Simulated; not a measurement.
# Calculations on CdAu

Part 1: Vibrations

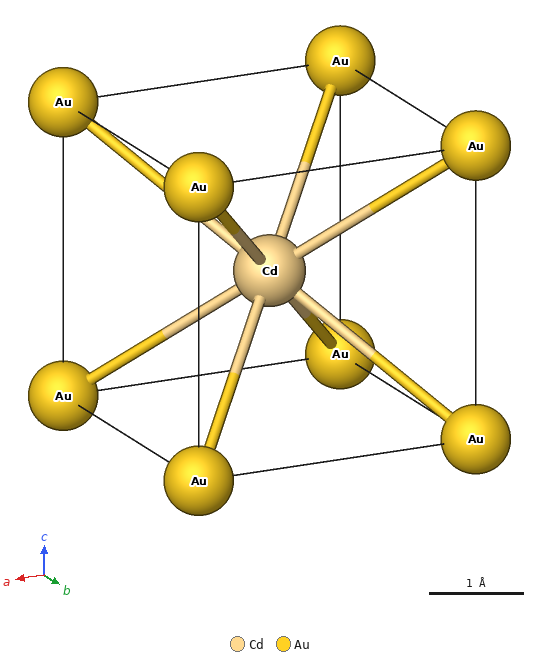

Lattice vibrations of crystalline CdAu at 0.98 times its rest volume, space group Pm-3m (No. 221), at the zone centre. Style: ball-and-stick. Shown: the cell of the calculation, from a free direction.

These are results of DFT PBEsol, scalar-relativistic, plane waves, PAW, not measurements.

The input:
```yaml
crystal:
  lattice:
    - [3.2961168721, 0.0, 0.0]
    - [0.0, 3.2961168721, 0.0]
    - [0.0, 0.0, 3.2961168721]
  atoms:
    - { symbol: Cd, position: [0.5, 0.5, 0.5] }
    - { symbol: Au, position: [0.0, 0.0, 0.0] }
basis:
  ecutwfc: 420
kpoints:
  mp_grid: { grid: [12, 12, 12] }
hamiltonian:
  xc: pbesol
scf:
  occupations: { method: fermi_dirac, width: 0.15 }
output:
  eigenvalues: true
phonons:
  method: dfpt
  eigenvectors: true
```

Launched with:
```bash
dft run input.yaml --threads 1 --pin off --max-ram 3072MiB --backend cpu --events-out ev --progress --plain --runs-dir out
```

The frequencies depend somewhat on the k-mesh and the smearing.

List the optical modes.

The calculation's cell holds 2 atoms, so there are 3 optical modes, in 1 level. The optical modes span T₁u. No level is unstable.

| level | symmetry | frequency (cm⁻¹) | activity |
| --- | --- | --- | --- |
| 1 | T₁u | 130 | infrared-active |

In this calculation the crystal has no gap, so free carriers would screen its infrared response.

The modes drawn as arrows (one member of each degenerate set):

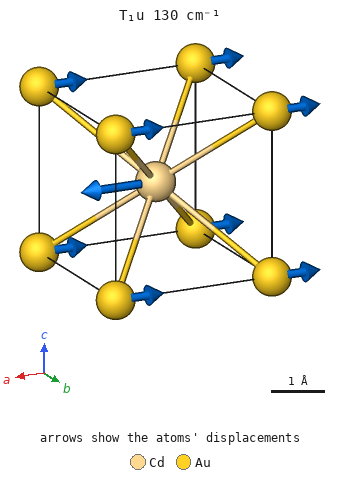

Part 2: One mode

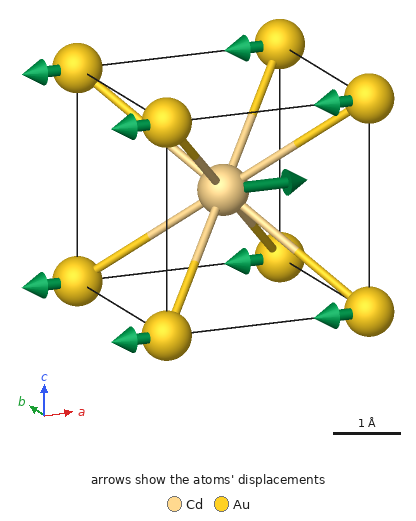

One vibrational mode of a crystal of CdAu at the zone centre. The green arrows are the displacements of the atoms (eigenvector over the root of the mass), of arbitrary overall length and sign. Style: ball-and-stick. Shown: the cell of the calculation, slightly off an axis.

Computed with DFT PBEsol, scalar-relativistic, plane waves, PAW.

Input
```yaml
crystal:
  lattice:
    - [3.3183886076, 0.0, 0.0]
    - [0.0, 3.3183886076, 0.0]
    - [0.0, 0.0, 3.3183886076]
  atoms:
    - { symbol: Cd, position: [0.5, 0.5, 0.5] }
    - { symbol: Au, position: [0.0, 0.0, 0.0] }
basis:
  ecutwfc: 420
kpoints:
  mp_grid: { grid: [12, 12, 12] }
hamiltonian:
  xc: pbesol
scf:
  occupations: { method: fermi_dirac, width: 0.15 }
output:
  eigenvalues: true
phonons:
  method: dfpt
  eigenvectors: true
```

Launched with:
```bash
dft run input.yaml --threads 1 --pin off --max-ram 3072MiB --backend cpu --events-out ev --progress --plain --runs-dir out
```

The frequencies depend somewhat on the k-mesh and the smearing.

> Describe the mode and give its frequency.

This is the T₁u mode (triply degenerate; one member of the set is drawn) at 122 cm⁻¹, the only optical level, infrared-active by symmetry. The Cd sublattice moves against the Au sublattice, along a; the kinetic energy is shared as Cd 64 %, Au 36 %. In this calculation the crystal has no gap, so free carriers would screen its infrared response.

Part 3: Softest mode

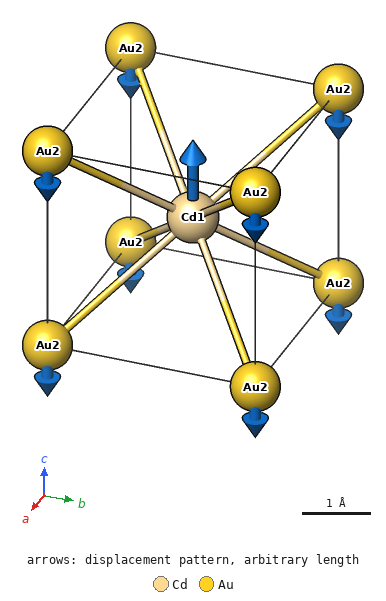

The lowest optical mode of solid CdAu relaxed at 3 GPa, space group Pm-3m (No. 221), at the zone centre. The blue arrows are the displacements of the atoms (eigenvector over the root of the mass), of arbitrary overall length and sign. Style: ball-and-stick. Shown: the cell of the calculation, from a free direction.

Method: DFT PBEsol, scalar-relativistic, plane waves, PAW. (plane-wave cutoff 420 eV; k-point mesh 12 × 12 × 12; occupations fermi dirac; smearing width 0.15 eV; target pressure 3 GPa; no spin polarisation)

The frequencies depend somewhat on the k-mesh and the smearing.

**Is the structure stable against all modes at this point?**

Yes: this softest mode has a real frequency, and so have all others here. That speaks for this wave vector alone: the rest of the zone isn't judged here. This is the T₁u mode (triply degenerate; one member of the set is drawn) at 3.93 THz, the only optical level, infrared-active by symmetry. The Cd sublattice moves against the Au sublattice, along c; the kinetic energy is shared as Cd 64 %, Au 36 %. In this calculation the crystal has no gap, so free carriers would screen its infrared response.

Part 4: Softest mode

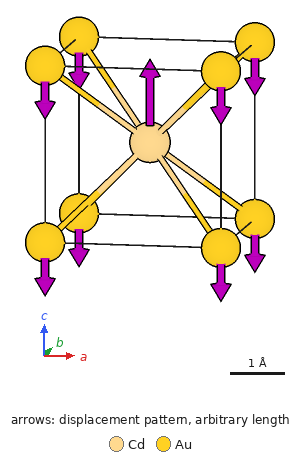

The lowest optical mode of a crystal of CdAu at 1.02 times its rest volume, space group Pm-3m (No. 221), at the zone centre. The purple arrows are the displacements of the atoms (eigenvector over the root of the mass), of arbitrary overall length and sign. Style: ball-and-stick. Shown: the cell of the calculation, slightly off an axis.

Theory: DFT PBEsol, scalar-relativistic, plane waves, PAW.

Input file:
```yaml
crystal:
  lattice:
    - [3.3403653316, 0.0, 0.0]
    - [0.0, 3.3403653316, 0.0]
    - [0.0, 0.0, 3.3403653316]
  atoms:
    - { symbol: Cd, position: [0.5, 0.5, 0.5] }
    - { symbol: Au, position: [0.0, 0.0, 0.0] }
basis:
  ecutwfc: 420
kpoints:
  mp_grid: { grid: [12, 12, 12] }
hamiltonian:
  xc: pbesol
scf:
  occupations: { method: fermi_dirac, width: 0.15 }
output:
  eigenvalues: true
phonons:
  method: dfpt
  eigenvectors: true
```

Launched with:
```bash
dft run input.yaml --threads 1 --pin off --max-ram 3072MiB --backend cpu --events-out ev --progress --plain --runs-dir out
```

The frequencies depend somewhat on the k-mesh and the smearing.

Q: Is this crystal at a minimum with respect to the drawn distortion?

A: Yes: this softest mode has a real frequency, and so have all others here. That speaks for this wave vector alone: the rest of the zone isn't judged here. This is the T₁u mode (triply degenerate; one member of the set is drawn) at 115 cm⁻¹, the only optical level, infrared-active by symmetry. The Cd sublattice moves against the Au sublattice, along c; the kinetic energy is shared as Cd 64 %, Au 36 %. In this calculation the crystal has no gap, so free carriers would screen its infrared response.

Timing: 4 timed runs behind this (PBEsol phonon) took 41 to 43 s of wall time each, on one thread of Arm Neoverse V1. The hosts were shared, and the program was a development build.
